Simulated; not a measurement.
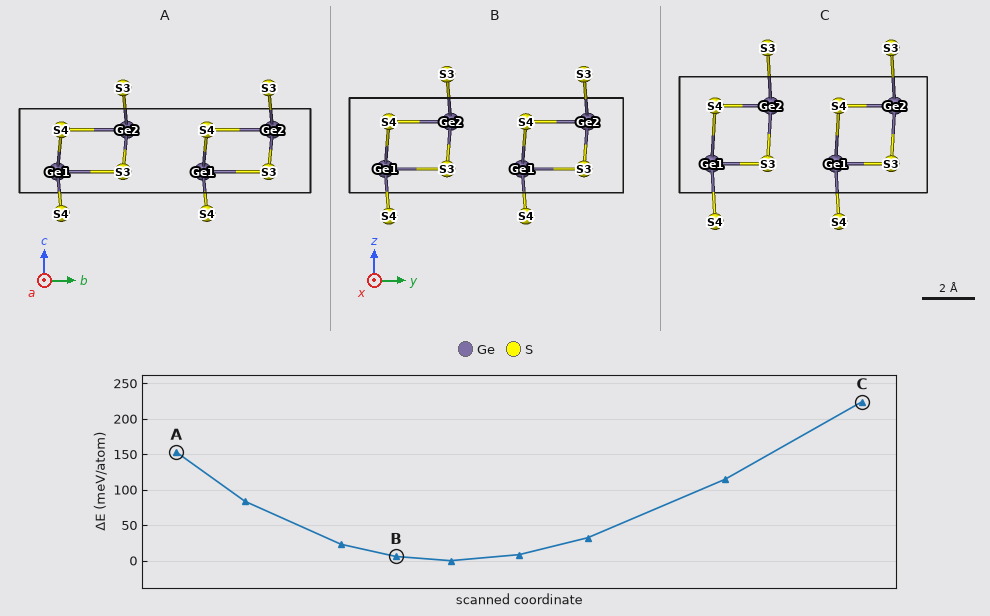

A scan of solid GeS (Cmcm) along one coordinate. x, y and z are the Cartesian axes of the input. Style: ball-and-stick. Shown: the conventional cell (2 times the calculation's cell), repeated 1 × 1 × 1 with one cell outlined, along the a axis. Lengths and directions refer to the drawn axes.

Computed with an electronic-structure code, DFT PBEsol, scalar-relativistic, plane waves, PAW. (plane-wave cutoff 420 eV; k-point mesh 10 × 10 × 10; occupations gaussian; smearing width 0.03 eV; no spin polarisation). Energies (free energies at the smearing named) are counted from the relaxed crystal.

> Which coordinate changes from frame to frame?

The ratio of the cell's length along z to its lengths across, counted as 1 for the reference, is changed at fixed volume (a c/a path), with the atoms kept at their fractional coordinates. In the frames the relative ratio is 0.80 (A), 0.96 (B), 1.30 (C). Of the computed points the lowest is at the relative ratio 1.00, 0.0 meV/atom. The end points stand at 153.0 meV/atom (0.80) and 224.1 meV/atom (1.30). The distortion keeps the space group Cmcm. At the relative ratio 1.30 the cell of the drawing goes a 3.812 → 3.493 Å, b 10.551 → 9.668 Å, c 3.795 → 4.521 Å. The band gap on the mesh, 0.19 eV in the reference, closes at 0.80, 0.85, 0.92, 0.96, 1.20, 1.30.

Run times: 9 of the runs behind this (PBEsol single point; inputs of 4 atoms) took 16 to 23 s of wall time each (median 17 s), on one thread of Arm Neoverse V2. Launch command: `dft run input.yaml --threads 1 --pin off --max-ram 2560MiB --backend cpu --events-out ev --progress --plain --runs-dir out`. The hosts were shared, and the program was a development build.
